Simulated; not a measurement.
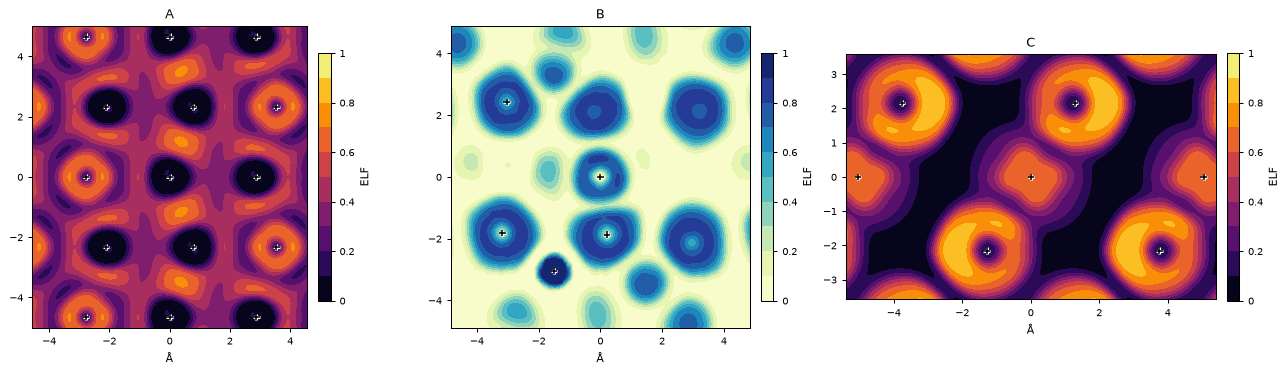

The ELF of 3 systems, each on a plane through atoms (crosses mark nuclei in the plane).

Method: DFT r2SCAN, scalar-relativistic, plane waves, PAW.

System 1: PtSe2, the (110) plane of the conventional cell. Space group P-3m1; a cell that goes back to a database of computed crystals (as listed there, or changed since), not necessarily the ambient phase; computed pressure about 3 GPa in this cell.

```
CELL_PARAMETERS angstrom
3.72962 0.00000 0.00000
-1.86481 3.22995 0.00000
0.00000 0.00000 5.05013
ATOMIC_POSITIONS crystal
Pt 0.00000 0.00000 0.00000
Se 0.66667 0.33333 0.74470
Se 0.33333 0.66667 0.25530
```

System 2: Al2Ru, the (110) plane of the conventional cell. Space group Fddd; a cell that goes back to a database of computed crystals (as listed there, or changed since), not necessarily the ambient phase; not relaxed (largest force 0.5 eV/Å); computed pressure about 7 GPa in this cell; computed without spin polarisation.

```
Al Ru
1.0
     4.96873    0.00000    0.00000
     0.00000    0.00000   -7.88105
     0.00000    8.42318    0.00000
Al Ru
16 8
Direct
  0.50000 0.50000 0.32905
  0.00000 0.50000 0.82905
  0.00000 0.00000 0.32905
  0.50000 0.00000 0.82905
  0.00000 0.50000 0.17095
  0.50000 0.50000 0.67095
  0.50000 0.00000 0.17095
  0.00000 0.00000 0.67095
  0.25000 0.75000 0.42095
  0.75000 0.75000 0.92095
  0.75000 0.25000 0.42095
  0.25000 0.25000 0.92095
  0.25000 0.75000 0.07905
  0.75000 0.75000 0.57905
  0.75000 0.25000 0.07905
  0.25000 0.25000 0.57905
  0.50000 0.50000 0.00000
  0.00000 0.50000 0.50000
  0.00000 0.00000 0.00000
  0.50000 0.00000 0.50000
  0.75000 0.75000 0.25000
  0.25000 0.75000 0.75000
  0.25000 0.25000 0.25000
  0.75000 0.25000 0.75000
```

System 3: LiNbO3, the (11̄0) plane of the calculation cell. Space group R3c; a cell that goes back to a database of computed crystals (as listed there, or changed since), not necessarily the ambient phase; computed pressure about −4 GPa in this cell.

```yaml
crystal:
  lattice:
    - [5.18978, 0.00015, -0.00085]
    - [2.59465, 4.90609, 0.00636]
    - [0.00151, 2.73319, 8.56338]
  atoms:
    - { symbol: Li, position: [0.43977, 0.12048, 0.14658] }
    - { symbol: Li, position: [0.93975, 0.12050, 0.64658] }
    - { symbol: Li, position: [0.18976, 0.62049, 0.39659] }
    - { symbol: Li, position: [0.68976, 0.62049, 0.89659] }
    - { symbol: Nb, position: [0.01793, 0.96417, 0.00598] }
    - { symbol: Nb, position: [0.51793, 0.96416, 0.50598] }
    - { symbol: Nb, position: [0.76793, 0.46417, 0.25597] }
    - { symbol: Nb, position: [0.26793, 0.46417, 0.75597] }
    - { symbol: O, position: [0.73585, 0.77580, 0.36631] }
    - { symbol: O, position: [0.79362, 0.77583, 0.06102] }
    - { symbol: O, position: [0.30680, 0.77582, 0.18477] }
    - { symbol: O, position: [0.18056, 0.27580, 0.31101] }
    - { symbol: O, position: [0.66738, 0.27581, 0.43477] }
    - { symbol: O, position: [0.23584, 0.77581, 0.86630] }
    - { symbol: O, position: [0.73834, 0.27582, 0.11630] }
    - { symbol: O, position: [0.29362, 0.77582, 0.56102] }
    - { symbol: O, position: [0.80680, 0.77581, 0.68477] }
    - { symbol: O, position: [0.68055, 0.27581, 0.81102] }
    - { symbol: O, position: [0.16737, 0.27581, 0.93476] }
    - { symbol: O, position: [0.23834, 0.27583, 0.61630] }
```

> Match each panel to its system.

Panel A is system 2, Al2Ru: the plane holds Al and Ru. Al–Ru (2.42 Å): the ELF peaks at about 0.60 between the atoms. Panel B is system 3, LiNbO3: the plane holds Li, Nb and O. Nb–O (1.88 Å): the ELF peaks at about 0.80 in the valence shell of O, 0.5 Å from its nucleus, and drops to about 0.30 between the two atoms: no localised pair shows between them. Panel C is system 1, PtSe2: the plane holds Pt and Se. Pt–Se (2.51 Å): the ELF is about 0.50 at the midpoint.

Timing: 3 timed runs behind this (inputs of 3 to 20 atoms) took 94 s to 7.3 min of wall time each, on 1 to 4 threads of AMD EPYC (Zen 3) or Intel Xeon at 2.7 GHz. Launch command of the longest: `dft run input.yaml --threads 4 --pin off --max-ram 10240MiB --backend cpu --events-out ev --progress --plain --runs-dir out`. The hosts were shared with other jobs. The program was a development build.
